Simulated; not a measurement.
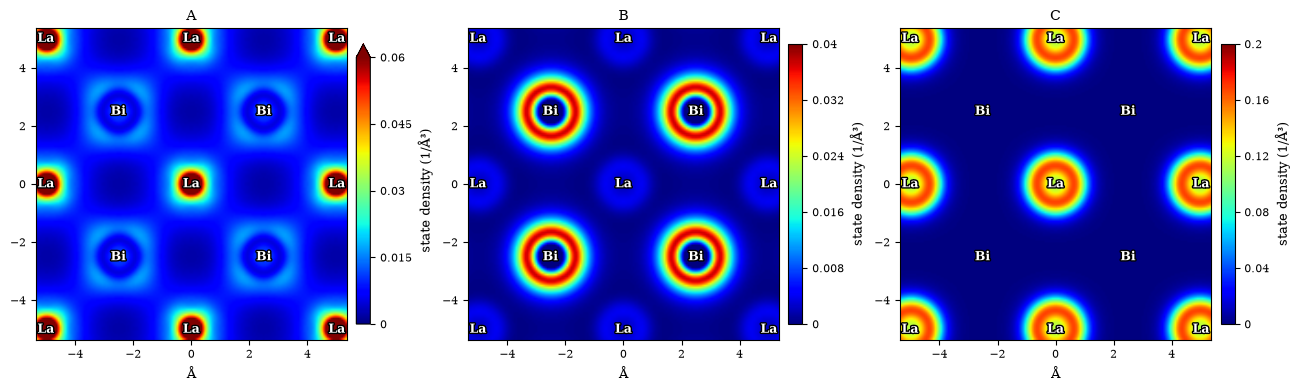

LaBi3: densities of the states in three energy windows, on the (001) plane of the conventional cell.

Space group Pm-3m. Spin-orbit coupling, left out here, splits and shifts the levels of such heavy elements, by tenths of an eV up to several eV. The cell comes from a database of computed structures, not from a measurement.

Method: DFT PBE, scalar-relativistic, plane waves, PAW.

In a PAW calculation such maps are meaningful between the atoms, not at the nuclei.

Match the panels to the energy ranges (zero at the Fermi level): −17.07 to −16.83 eV, −12.7 to −9.4 eV and −0.25 to +0.25 eV.

Panel A: −0.25 to +0.25 eV, the states at the Fermi level, mainly Bi 6p (65 %), La 5d (20 %) and La 4f (10 %) (semilocal functionals place f levels too near the Fermi level).
Panel B: −12.7 to −9.4 eV, a separate group of bands, mainly Bi 6s (85 %).
Panel C: −17.07 to −16.83 eV, a separate group of bands (semicore or deep states), mainly La 5p (over 95 %).
The characters are Löwdin shares on a minimal set of atomic orbitals.

Of two timed runs behind this (inputs of 4 atoms), the shorter needed 22 s of wall time and the longer 37 s, on one thread of Arm Neoverse N1. Launch command: `dft run input.yaml --threads 1 --pin off --max-ram 2560MiB --backend cpu --events-out ev --progress --plain --runs-dir out`. The hosts were shared, and the program was a development build.
